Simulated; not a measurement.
**Sr$_{2}$B$_{5}$H$_{3}$O$_{11}$: geometry relaxation (part 1 of 3)**

Sr$_{2}$B$_{5}$H$_{3}$O$_{11}$ (C2, 21 atoms in the cell), computed with DFT, PBE, plane-wave PAW, default files, scalar-relativistic, no spin polarisation.

The structure derives from an entry of the Crystallography Open Database. It belongs to a series of runs on one base structure; here: ions relaxed at fixed cell. Figures and captions count atoms from 1; the log counts them from 0 in places.

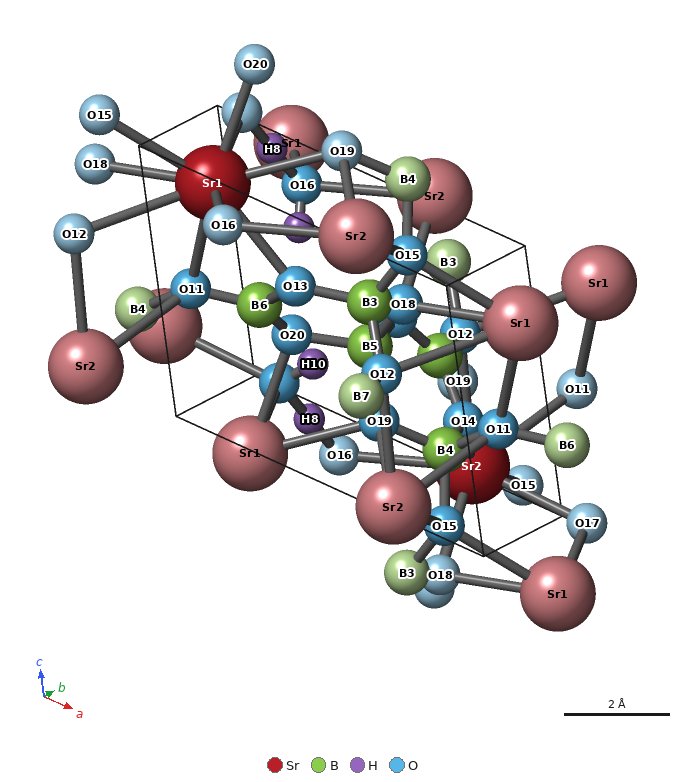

Fig. 1: The starting structure (ball-and-stick view of the cell of the calculation, seen slightly off an axis; neighbours outside the cell are drawn fainter; atoms are numbered from 1 in the order of the input).

Input file:
```yaml
crystal:
  lattice:
    - [5.1171, -4.012, 0.0]
    - [5.1171, 4.012, 0.0]
    - [-3.9235753588, 0.0, 5.0433223617]
  atoms:
    - { symbol: Sr, position: [0.16937, 0.23971, 0.91469] }
    - { symbol: Sr, position: [0.76029, 0.83063, 0.08531] }
    - { symbol: B, position: [0.6741, 0.1773, 0.7453] }
    - { symbol: B, position: [0.8227, 0.3259, 0.2547] }
    - { symbol: B, position: [0.5845, 0.4155, 0.5] }
    - { symbol: B, position: [0.2631, 0.2709, 0.5076] }
    - { symbol: B, position: [0.7291, 0.7369, 0.4924] }
    - { symbol: H, position: [0.2384, 0.7616, 0.0] }
    - { symbol: H, position: [0.3114, 0.7016, 0.7546] }
    - { symbol: H, position: [0.2984, 0.6886, 0.2454] }
    - { symbol: O, position: [0.0371, 0.2563, 0.4528] }
    - { symbol: O, position: [0.7437, 0.9629, 0.5472] }
    - { symbol: O, position: [0.4257, 0.1737, 0.6759] }
    - { symbol: O, position: [0.8263, 0.5743, 0.3241] }
    - { symbol: O, position: [0.8283, 0.1717, 0.0] }
    - { symbol: O, position: [0.3053, 0.8291, 0.8916] }
    - { symbol: O, position: [0.1709, 0.6947, 0.1084] }
    - { symbol: O, position: [0.7296, 0.377, 0.7361] }
    - { symbol: O, position: [0.623, 0.2704, 0.2639] }
    - { symbol: O, position: [0.3289, 0.3825, 0.415] }
    - { symbol: O, position: [0.6175, 0.6711, 0.585] }
kpoints:
  mp_grid: { grid: [4, 4, 4] }
scf:
  occupations: { method: fermi_dirac, width: 0.02 }
hamiltonian:
  xc: pbe
  pseudopotentials: { kind: paw }
output:
  forces: true
  stress: true
  populations: true
  efg:
    quadrupole_moments_barn: { Sr: 0.305, B: 0.04059, H: 0.00285783, O: -0.02558 }
    contact_densities: true
  write_density: true
  write_potential: true
  elf: true
  volumetric_format: npy
relax:
  f_tol: 0.02
  max_steps: 60
```

Launched with:
```bash
dft run input.yaml --threads 1 --pin off --max-ram 3072MiB --backend cpu --events-out ev --progress --plain --runs-dir out
```

What the program printed:
```
Warning: output.stress: scf.convergence.dr2_threshold = 1e-7 eV (the SCF's general default) is looser than the 2.1e-9 eV advised for a printed stress (1e-10 eV for each atom of the cell: 21). What an SCF threshold leaves in a stress goes as its square root, and in the free energy as the threshold itself, and one threshold admits the most on a small cell: of the crystals measured, under no hybrid functional and no lock of the moments, on runs that ended without the residual-converged pass, on stresses that held no estimate of that error, the worst erred by over 100 MPa in a component at 1e-7 eV an atom and by under 5 at 1e-10. Every solve of this run answers to scf.convergence.dr2_threshold, and the tensor of one is reported: a single SCF on the reported geometry and on this run's grids (its basis.xc_grid and basis.ecutrho_ratio typed), with scf.convergence.dr2_threshold at 2.1e-9 eV or tighter, prints it and tightens no other solve. Else set scf.convergence.dr2_threshold to 2.1e-9 eV or tighter. The threshold is an SCF's pass mark: one that does not reach it within its budget of iterations ends unconverged, or closes short of it on a stop that the run arms, and scf.convergence.dr2_threshold's page says what that costs each kind of run
Sr: output.efg is read without spin–orbit coupling, which moves field gradients at and beside such atoms by some per cent and up to a factor of two; PAW files take it under magnetization.noncollinear and magnetization.spin_orbit
Engine: dft, x86_64-unknown-linux-gnu
Pseudopotentials: kind: paw
Pseudopotential: Sr, paw, valence charge 10, recommended cutoff 420 eV (normal), Sr.paw
Pseudopotential: B, paw, valence charge 3, recommended cutoff 420 eV (normal), B.paw
Pseudopotential: H, paw, valence charge 1, recommended cutoff 420 eV (normal), H.paw
Pseudopotential: O, paw, valence charge 6, recommended cutoff 420 eV (normal), O.paw
Functional definition: PBE
  parameter kappa = 0.804
  parameter beta = 0.06672455060314922
  exchange = pbe_x(kappa = kappa, mu = beta*pi^2/3)
  correlation = pbe_c(beta = beta)
Crystal: 21 atoms, lattice volume = 207.077 Å³
Basis set: ecut = 420 eV, 4033 PW (Γ), exchange–correlation on 90×90×90 points (8 copies of the dense FFT grid, shifted against one another)
Bands: 73, of which v1, the nominal top of the filled ones, is band 52 counted from 1 (51 counted from 0)
Symmetry: 2 space group operations
Space group: C2 (ITA 5), of the structure as read, at distance tolerance 5.9e-5 Å
k-points: 24 of 64 (time reversal used)
Non-local potential: Sr, projectors of the file, l = 0: 3, l = 1: 2, l = 2: 2
Non-local potential: B, projectors of the file, l = 0: 2, l = 1: 2, l = 2: 1
Non-local potential: H, projectors of the file, l = 0: 2, l = 1: 1
Non-local potential: O, projectors of the file, l = 0: 2, l = 1: 2, l = 2: 1
PAW form: soft (Blöchl's): semilocal exchange-correlation on the pseudo side does not see the compensation charge
PAW one-centre angular grid: Sr, 110 points (default); XC on 64 Gauss nodes
PAW one-centre angular grid: B, 110 points (default); XC on 64 Gauss nodes
PAW one-centre angular grid: H, 110 points (default); XC on 64 Gauss nodes
PAW one-centre angular grid: O, 110 points (default); XC on 64 Gauss nodes
Initial density: superposition of atomic densities (neutral atoms: chi_scale 0, normalization atom), corrected by the library's trained network
Initial wavefunctions: pseudopotential atomic-orbital guess
Functional: x = pbe(κ = 0.804, μ = 0.2195149727645171), c = pbe(β = 0.06672455060314922)
SCF iter   1: F=—  HF=-14178.623552 eV  |F-HF|=—  |Δ(HF+E_count)|=         —  Δρ=3.20e-3  dr2=1.86e-2  ethr=1.77e-3  ⟨swp⟩=8.7  Hψ=9411  notcnv=0  defer=178
preconditioner: auto → Resta (q_TF=auto, 2.432 Å⁻¹)  ε∞=3.2  [insulator: Δε(μ)=5.816 eV  Ē_g=17.366 eV  σ=0.020 eV  W_gap=1.00  n_scr=46 (ndim 8)  ℏωp=25.8 eV  f_vac=0.074  D(μ)=0.00/eV (n_scr^D=0)  ε∞_Penn≈3.2]
SCF iter   2: F=—  HF=-14178.629189 eV  |F-HF|=—  |Δ(HF+E_count)|=   5.64e-3  Δρ=1.77e-3  dr2=5.52e-3  ethr=1.79e-5  ⟨swp⟩=3.1  Hψ=3397  notcnv=0  defer=349
SCF iter   3: F=—  HF=-14178.628838 eV  |F-HF|=—  |Δ(HF+E_count)|=   3.51e-4  Δρ=7.68e-4  dr2=1.44e-3  ethr=5.31e-6  ⟨swp⟩=2.0  Hψ=2253  notcnv=0  defer=349
SCF iter   4: F=—  HF=-14178.628764 eV  |F-HF|=—  |Δ(HF+E_count)|=   7.38e-5  Δρ=2.04e-4  dr2=8.27e-5  ethr=1.38e-6  ⟨swp⟩=2.0  Hψ=2671  notcnv=0  defer=349
SCF iter   5: F=—  HF=-14178.628778 eV  |F-HF|=—  |Δ(HF+E_count)|=   1.39e-5  Δρ=8.03e-5  dr2=1.33e-5  ethr=7.95e-8  ⟨swp⟩=2.0  Hψ=2195  notcnv=0  defer=349
SCF iter   6: F=-14178.628783 eV  HF=-14178.628785 eV  |F-HF|=2.46e-6  |Δ(HF+E_count)|=   7.02e-6  Δρ=5.15e-5  dr2=3.69e-6  ethr=9.62e-9  ⟨swp⟩=13.3  Hψ=16532  notcnv=0
SCF 1 converged in 6 iterations: F = -14178.628783 eV  dr2 = 3.69e-6
  greatest PAW one-centre occupation: 0.987 electrons in one spin orbital (limit 2), on the Sr atom at site 1 (counted from 0), in its partial waves of l = 0
relax step   1: F+E_penalty+E_count = -14178.62878269 eV  Δ(F+E_penalty+E_count) = +0.000e0 eV  max|allowed force component| = 5.280e0 eV/Å  Δτ_max = 0.0000 Å  (6 SCF iters, dr2 threshold 1.00e-5 eV, accepted)
Initial density: handed on by an earlier stage of this run
Initial wavefunctions: those handed on with the density
iter 1 solved again at ethr=3.56e-4 eV; its pass at ethr=3.10e-3 eV (dr2=3.71e-1 eV) is discarded
SCF iter   1: F=—  HF=-14179.411725 eV  |F-HF|=—  |Δ(HF+E_count)|=         —  Δρ=1.86e-2  dr2=3.82e-1  ethr=3.56e-4  ⟨swp⟩=1.8  Hψ=8045  notcnv=0  defer=371
preconditioner: auto → Resta (q_TF=auto, 2.432 Å⁻¹)  ε∞=3.2  [insulator: Δε(μ)=5.436 eV  Ē_g=17.207 eV  σ=0.020 eV  W_gap=1.00  n_scr=46 (ndim 8)  ℏωp=25.8 eV  f_vac=0.068  D(μ)=0.00/eV (n_scr^D=0)  ε∞_Penn≈3.2]
SCF iter   2: F=—  HF=-14179.344691 eV  |F-HF|=—  |Δ(HF+E_count)|=   6.70e-2  Δρ=8.17e-3  dr2=5.81e-2  ethr=3.56e-4  ⟨swp⟩=2.9  Hψ=2607  notcnv=0  defer=371
SCF iter   3: F=—  HF=-14179.342954 eV  |F-HF|=—  |Δ(HF+E_count)|=   1.74e-3  Δρ=3.16e-3  dr2=1.06e-2  ethr=5.59e-5  ⟨swp⟩=2.9  Hψ=3222  notcnv=0  defer=382
SCF iter   4: F=—  HF=-14179.343791 eV  |F-HF|=—  |Δ(HF+E_count)|=   8.37e-4  Δρ=5.66e-4  dr2=7.70e-4  ethr=1.02e-5  ⟨swp⟩=2.0  Hψ=2570  notcnv=0  defer=382
SCF iter   5: F=—  HF=-14179.344183 eV  |F-HF|=—  |Δ(HF+E_count)|=   3.91e-4  Δρ=1.70e-4  dr2=5.92e-5  ethr=7.40e-7  ⟨swp⟩=2.0  Hψ=2532  notcnv=0  defer=382
SCF iter   6: F=—  HF=-14179.344223 eV  |F-HF|=—  |Δ(HF+E_count)|=   4.05e-5  Δρ=1.26e-4  dr2=2.36e-5  ethr=5.69e-8  ⟨swp⟩=14.0  Hψ=16907  notcnv=0
SCF iter   7: F=-14179.344222 eV  HF=-14179.344222 eV  |F-HF|=6.62e-7  |Δ(HF+E_count)|=   1.45e-6  Δρ=1.91e-5  dr2=6.15e-7  ethr=2.27e-8  ⟨swp⟩=13.0  Hψ=16007  notcnv=0
SCF 2 converged in 7 iterations: F = -14179.344222 eV  dr2 = 6.15e-7
relax step   2: F+E_penalty+E_count = -14179.34422218 eV  Δ(F+E_penalty+E_count) = -7.154e-1 eV  max|allowed force component| = 5.228e-1 eV/Å  Δτ_max = 0.1947 Å  (7 SCF iters, dr2 threshold 1.00e-4 eV, accepted)
iter 1 solved again at ethr=1.46e-4 eV; its pass at ethr=3.10e-3 eV (dr2=1.52e-1 eV) is discarded
SCF iter   1: F=—  HF=-14179.364647 eV  |F-HF|=—  |Δ(HF+E_count)|=         —  Δρ=1.33e-2  dr2=1.62e-1  ethr=1.46e-4  ⟨swp⟩=2.2  Hψ=7184  notcnv=0  defer=375
preconditioner: auto → Resta (q_TF=auto, 2.432 Å⁻¹)  ε∞=3.2  [insulator: Δε(μ)=5.606 eV  Ē_g=17.214 eV  σ=0.020 eV  W_gap=1.00  n_scr=46 (ndim 8)  ℏωp=25.8 eV  f_vac=0.065  D(μ)=0.00/eV (n_scr^D=0)  ε∞_Penn≈3.2]
SCF iter   2: F=—  HF=-14179.349854 eV  |F-HF|=—  |Δ(HF+E_count)|=   1.48e-2  Δρ=6.76e-3  dr2=3.80e-2  ethr=1.46e-4  ⟨swp⟩=2.3  Hψ=2464  notcnv=0  defer=375
SCF iter   3: F=—  HF=-14179.351315 eV  |F-HF|=—  |Δ(HF+E_count)|=   1.46e-3  Δρ=1.99e-3  dr2=5.89e-3  ethr=3.66e-5  ⟨swp⟩=3.0  Hψ=2569  notcnv=0  defer=375
SCF iter   4: F=—  HF=-14179.350429 eV  |F-HF|=—  |Δ(HF+E_count)|=   8.86e-4  Δρ=4.62e-4  dr2=3.87e-4  ethr=5.66e-6  ⟨swp⟩=2.0  Hψ=2746  notcnv=0  defer=375
SCF iter   5: F=—  HF=-14179.350601 eV  |F-HF|=—  |Δ(HF+E_count)|=   1.73e-4  Δρ=1.21e-4  dr2=3.16e-5  ethr=3.72e-7  ⟨swp⟩=2.1  Hψ=2404  notcnv=0  defer=375
SCF iter   6: F=-14179.350616 eV  HF=-14179.350625 eV  |F-HF|=9.59e-6  |Δ(HF+E_count)|=   2.39e-5  Δρ=9.97e-5  dr2=1.48e-5  ethr=1.64e-8  ⟨swp⟩=13.9  Hψ=16646  notcnv=0
SCF 3 converged in 6 iterations: F = -14179.350616 eV  dr2 = 1.48e-5
relax step   3: F+E_penalty+E_count = -14179.35061571 eV  Δ(F+E_penalty+E_count) = -6.394e-3 eV  max|allowed force component| = 1.102e0 eV/Å  Δτ_max = 0.1947 Å  (6 SCF iters, dr2 threshold 1.71e-5 eV, accepted)
SCF iter   1: F=—  HF=-14179.389713 eV  |F-HF|=—  |Δ(HF+E_count)|=         —  Δρ=4.16e-3  dr2=1.31e-2  ethr=1.11e-4  ⟨swp⟩=4.6  Hψ=4028  notcnv=0  defer=377
preconditioner: auto → Resta (q_TF=auto, 2.432 Å⁻¹)  ε∞=3.2  [insulator: Δε(μ)=5.665 eV  Ē_g=17.261 eV  σ=0.020 eV  W_gap=1.00  n_scr=46 (ndim 8)  ℏωp=25.8 eV  f_vac=0.067  D(μ)=0.00/eV (n_scr^D=0)  ε∞_Penn≈3.2]
SCF iter   2: F=—  HF=-14179.388449 eV  |F-HF|=—  |Δ(HF+E_count)|=   1.26e-3  Δρ=2.14e-3  dr2=2.94e-3  ethr=1.26e-5  ⟨swp⟩=2.0  Hψ=2515  notcnv=0  defer=377
SCF iter   3: F=—  HF=-14179.388685 eV  |F-HF|=—  |Δ(HF+E_count)|=   2.37e-4  Δρ=5.97e-4  dr2=4.57e-4  ethr=2.83e-6  ⟨swp⟩=2.0  Hψ=2433  notcnv=0  defer=377
SCF iter   4: F=—  HF=-14179.388669 eV  |F-HF|=—  |Δ(HF+E_count)|=   1.59e-5  Δρ=1.28e-4  dr2=2.76e-5  ethr=7.29e-8  ⟨swp⟩=13.0  Hψ=16062  notcnv=0
SCF iter   5: F=-14179.388680 eV  HF=-14179.388683 eV  |F-HF|=3.03e-6  |Δ(HF+E_count)|=   1.38e-5  Δρ=6.02e-5  dr2=6.46e-6  ethr=2.66e-8  ⟨swp⟩=13.1  Hψ=16190  notcnv=0
SCF 4 converged in 5 iterations: F = -14179.388680 eV  dr2 = 6.46e-6
relax step   4: F+E_penalty+E_count = -14179.38867992 eV  Δ(F+E_penalty+E_count) = -3.806e-2 eV  max|allowed force component| = 4.197e-1 eV/Å  Δτ_max = 0.0514 Å  (5 SCF iters, dr2 threshold 7.58e-5 eV, accepted)
SCF iter   1: F=—  HF=-14179.348162 eV  |F-HF|=—  |Δ(HF+E_count)|=         —  Δρ=5.36e-3  dr2=3.20e-2  ethr=1.94e-4  ⟨swp⟩=6.5  Hψ=4200  notcnv=0  defer=377
preconditioner: auto → Resta (q_TF=auto, 2.432 Å⁻¹)  ε∞=3.2  [insulator: Δε(μ)=5.644 eV  Ē_g=17.257 eV  σ=0.020 eV  W_gap=1.00  n_scr=46 (ndim 8)  ℏωp=25.8 eV  f_vac=0.067  D(μ)=0.00/eV (n_scr^D=0)  ε∞_Penn≈3.2]
SCF iter   2: F=—  HF=-14179.341584 eV  |F-HF|=—  |Δ(HF+E_count)|=   6.58e-3  Δρ=2.58e-3  dr2=6.79e-3  ethr=3.08e-5  ⟨swp⟩=2.2  Hψ=2760  notcnv=0  defer=377
SCF iter   3: F=—  HF=-14179.340777 eV  |F-HF|=—  |Δ(HF+E_count)|=   8.07e-4  Δρ=8.98e-4  dr2=1.02e-3  ethr=6.53e-6  ⟨swp⟩=2.0  Hψ=2397  notcnv=0  defer=377
SCF iter   4: F=—  HF=-14179.340669 eV  |F-HF|=—  |Δ(HF+E_count)|=   1.08e-4  Δρ=1.93e-4  dr2=5.86e-5  ethr=9.80e-7  ⟨swp⟩=2.0  Hψ=2456  notcnv=0  defer=377
SCF iter   5: F=-14179.340686 eV  HF=-14179.340690 eV  |F-HF|=3.90e-6  |Δ(HF+E_count)|=   2.13e-5  Δρ=7.63e-5  dr2=9.51e-6  ethr=2.46e-8  ⟨swp⟩=14.0  Hψ=16722  notcnv=0
SCF 5 converged in 5 iterations: F = -14179.340686 eV  dr2 = 9.51e-6
relax step   5: F+E_penalty+E_count = -14179.34068645 eV  Δ(F+E_penalty+E_count) = +4.799e-2 eV  max|allowed force component| = 6.814e-1 eV/Å  Δτ_max = 0.0380 Å  (5 SCF iters, dr2 threshold 2.56e-5 eV, rejected (line search))
SCF iter   1: F=—  HF=-14179.402083 eV  |F-HF|=—  |Δ(HF+E_count)|=         —  Δρ=4.51e-3  dr2=2.16e-2  ethr=2.19e-4  ⟨swp⟩=6.4  Hψ=4088  notcnv=0  defer=377
preconditioner: auto → Resta (q_TF=auto, 2.432 Å⁻¹)  ε∞=3.2  [insulator: Δε(μ)=5.689 eV  Ē_g=17.274 eV  σ=0.020 eV  W_gap=1.00  n_scr=46 (ndim 8)  ℏωp=25.8 eV  f_vac=0.067  D(μ)=0.00/eV (n_scr^D=0)  ε∞_Penn≈3.2]
SCF iter   2: F=—  HF=-14179.397632 eV  |F-HF|=—  |Δ(HF+E_count)|=   4.45e-3  Δρ=2.21e-3  dr2=4.94e-3  ethr=2.08e-5  ⟨swp⟩=2.1  Hψ=2696  notcnv=0  defer=377
SCF iter   3: F=—  HF=-14179.397068 eV  |F-HF|=—  |Δ(HF+E_count)|=   5.65e-4  Δρ=7.69e-4  dr2=7.51e-4  ethr=4.75e-6  ⟨swp⟩=2.0  Hψ=2394  notcnv=0  defer=377
SCF iter   4: F=—  HF=-14179.396947 eV  |F-HF|=—  |Δ(HF+E_count)|=   1.21e-4  Δρ=1.72e-4  dr2=3.74e-5  ethr=7.22e-7  ⟨swp⟩=2.0  Hψ=2473  notcnv=0  defer=377
SCF iter   5: F=—  HF=-14179.396871 eV  |F-HF|=—  |Δ(HF+E_count)|=   7.56e-5  Δρ=6.14e-5  dr2=5.79e-6  ethr=3.60e-8  ⟨swp⟩=2.0  Hψ=2319  notcnv=0  defer=377
SCF iter   6: F=—  HF=-14179.396871 eV  |F-HF|=—  |Δ(HF+E_count)|=   1.92e-8  Δρ=2.24e-5  dr2=8.27e-7  ethr=5.56e-9  ⟨swp⟩=2.0  Hψ=2573  notcnv=0  defer=377
SCF iter   7: F=—  HF=-14179.396871 eV  |F-HF|=—  |Δ(HF+E_count)|=   2.39e-7  Δρ=7.22e-6  dr2=1.08e-7  ethr=7.95e-10  ⟨swp⟩=2.0  Hψ=2529  notcnv=0  defer=377
SCF iter   8: F=-14179.396872 eV  HF=-14179.396872 eV  |F-HF|=5.51e-9  |Δ(HF+E_count)|=   9.36e-8  Δρ=2.90e-6  dr2=1.51e-8  ethr=9.62e-11  ⟨swp⟩=11.0  Hψ=11808  notcnv=0
SCF 6 converged in 8 iterations: F = -14179.396872 eV  dr2 = 1.51e-8
relax step   6: F+E_penalty+E_count = -14179.39687159 eV  Δ(F+E_penalty+E_count) = -8.192e-3 eV  max|allowed force component| = 3.023e-2 eV/Å  Δτ_max = 0.0184 Å  (8 SCF iters, accepted)
SCF iter   1: F=—  HF=-14179.397183 eV  |F-HF|=—  |Δ(HF+E_count)|=         —  Δρ=5.50e-4  dr2=2.44e-4  ethr=3.89e-6  ⟨swp⟩=3.0  Hψ=3647  notcnv=0  defer=377
preconditioner: auto → Resta (q_TF=auto, 2.432 Å⁻¹)  ε∞=3.2  [insulator: Δε(μ)=5.682 eV  Ē_g=17.268 eV  σ=0.020 eV  W_gap=1.00  n_scr=46 (ndim 8)  ℏωp=25.8 eV  f_vac=0.067  D(μ)=0.00/eV (n_scr^D=0)  ε∞_Penn≈3.2]
SCF iter   2: F=—  HF=-14179.397152 eV  |F-HF|=—  |Δ(HF+E_count)|=   3.07e-5  Δρ=2.86e-4  dr2=6.79e-5  ethr=2.35e-7  ⟨swp⟩=2.0  Hψ=2229  notcnv=0  defer=377
SCF iter   3: F=—  HF=-14179.397057 eV  |F-HF|=—  |Δ(HF+E_count)|=   9.50e-5  Δρ=7.30e-5  dr2=7.19e-6  ethr=6.53e-8  ⟨swp⟩=2.0  Hψ=2278  notcnv=0  defer=377
SCF iter   4: F=—  HF=-14179.397056 eV  |F-HF|=—  |Δ(HF+E_count)|=   1.40e-6  Δρ=2.05e-5  dr2=4.86e-7  ethr=6.91e-9  ⟨swp⟩=2.0  Hψ=2502  notcnv=0  defer=377
SCF iter   5: F=-14179.397056 eV  HF=-14179.397056 eV  |F-HF|=1.22e-8  |Δ(HF+E_count)|=   1.55e-7  Δρ=5.67e-6  dr2=6.24e-8  ethr=9.62e-11  ⟨swp⟩=12.0  Hψ=12602  notcnv=0
SCF 7 converged in 5 iterations: F = -14179.397056 eV  dr2 = 6.24e-8
relax step   7: F+E_penalty+E_count = -14179.39705619 eV  Δ(F+E_penalty+E_count) = -1.846e-4 eV  max|allowed force component| = 1.552e-2 eV/Å  Δτ_max = 0.0042 Å  (5 SCF iters, accepted)
```

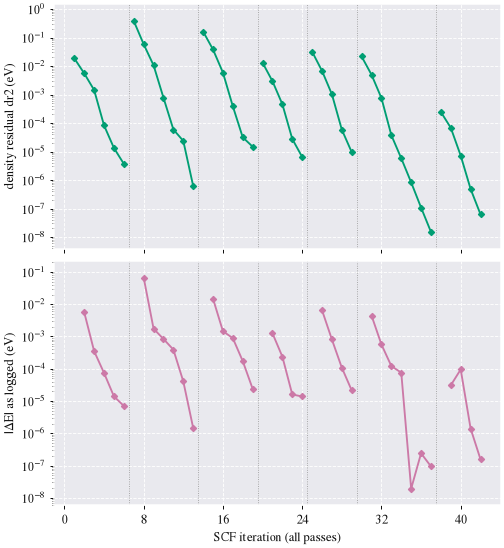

Fig. 2: Convergence of the self-consistent field: density residual dr2 and size of the energy change against the SCF iteration. The dotted lines part the SCF passes of the relaxation: geometry steps, rejected trials and re-solves on a re-selected basis. The 7 passes take 5 to 8 iterations each, 42 in all.

Time and hardware: the run behind this (21 atoms in its input) needed 6.3 min of wall time on one thread of AMD EPYC 7R43 (Zen 3). The host was shared, and the program was a development build.
